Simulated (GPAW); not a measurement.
Input

```
from ase.dft.bandgap import bandgap
from ase.io import read, write
from ase.units import Bohr, GPa
from gpaw import GPAW, PW
from gpaw.elf import elf_from_dft_calculation

atoms = read('ZrO2.cif')

calc = GPAW(mode=PW(680),
            xc='MGGA_X_R2SCAN+MGGA_C_R2SCAN',
            kpts={'size': (6, 6, 6), 'gamma': True},
            occupations={'name': 'fermi-dirac', 'width': 0.01},
            nbands=24,
            convergence={'density': 1e-05, 'energy': 1e-05},
            maxiter=150,
            txt='gpaw.txt')
atoms.calc = calc
energy = atoms.get_potential_energy()
forces = atoms.get_forces()
stress = atoms.get_stress()
calc.write('gs.gpw')
write('result.traj', atoms)
print(f'Energy: {energy:.6f} eV')
print('Forces (eV/A):')
print(forces.round(4))
print('Stress (GPa):', (stress / GPa).round(3))
print('Fermi level:', round(calc.get_fermi_level(), 4), 'eV')
print(f'Gap: {bandgap(calc)[0]:.4f} eV, direct: {bandgap(calc, direct=True)[0]:.4f} eV')

# fields on the real-space grid
write('density.cube', atoms, data=calc.get_pseudo_density() * Bohr**3)
write('potential.cube', atoms, data=calc.get_electrostatic_potential())
write('elf.cube', atoms, data=elf_from_dft_calculation(calc).data)
```

Run with:

```sh
OMP_NUM_THREADS=1 python run.py
```

Below, planes, directions and counts refer to the conventional cell (a = 5.09 Å, b = 5.09 Å, c = 5.09 Å, α = 90.00°, β = 90.00°, γ = 90.00°).

Space group Fm-3m; a structure from a database of computed crystals, not necessarily the ambient phase; computed pressure about −3 GPa in this cell.

Method: GPAW 26.7.0, Kohn-Sham DFT of a periodic cell, r2SCAN, GPAW PAW data sets (gpaw-data 1.2.1).

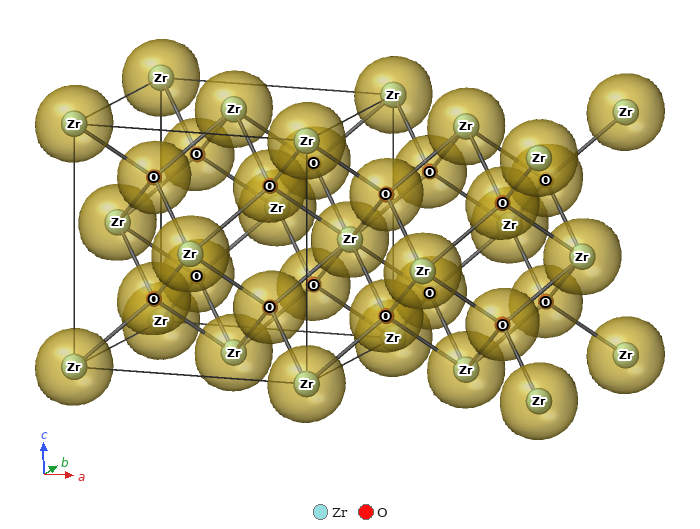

ZrO$_{2}$. Isosurface of the valence charge density (pseudo) at 1 e/Å³ (yellow), seen slightly off an axis. Sticks mark near contacts.

In a PAW calculation such maps are meaningful between the atoms, not at the nuclei.

> How is the density connected at this value?

At this value the density breaks into separate islands; it holds about 65 % of the electrons treated as valence. It bridges none of the near contacts. It is pinched off along the sampled Zr–O (2.20 Å) contacts. On the grid the lowest density along these lines, outside the cores, is 0.51 e/Å³ (Zr–O, 2.20 Å).

Run time: the GPAW run behind this (3 atoms in its input) took 35 s of wall time on one thread of Arm Neoverse V2. The host was shared with other jobs, which can slow a run.
